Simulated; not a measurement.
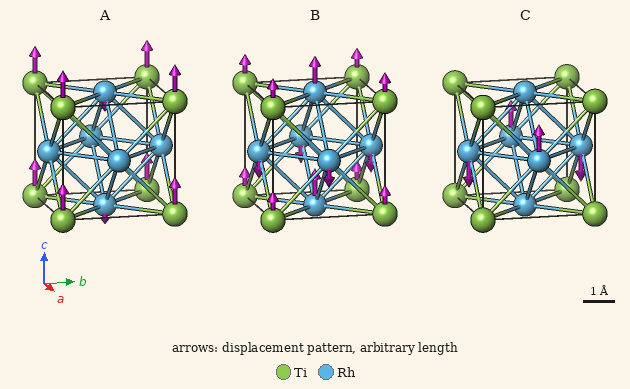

Modes of crystalline TiRh₃, space group Pm-3m (No. 221), at the zone centre (one member of each degenerate set). The purple arrows are the displacements of the atoms (eigenvector over the root of the mass), of arbitrary overall length and sign. The picture is a ball-and-stick view of the cell of the calculation, seen slightly off an axis.

Computed with DFT LDA, scalar-relativistic, plane waves, PAW.

The frequencies depend somewhat on the k-mesh and the smearing.

Which are infrared-active and which Raman-active?

A is T₁u, infrared-active by symmetry (186 cm⁻¹). B is T₁u, infrared-active by symmetry (231 cm⁻¹). C is T₂u, silent by symmetry (neither infrared- nor Raman-active) (174 cm⁻¹). The crystal has a centre of inversion, so no mode is both. In a metal the free carriers screen the infrared response.

Timing: a run of the LDA phonon calculation behind this took 4.8 min on one thread of Arm Neoverse V2, with a peak memory of 2.1 GiB. The host was shared with other jobs. The program was a development build.
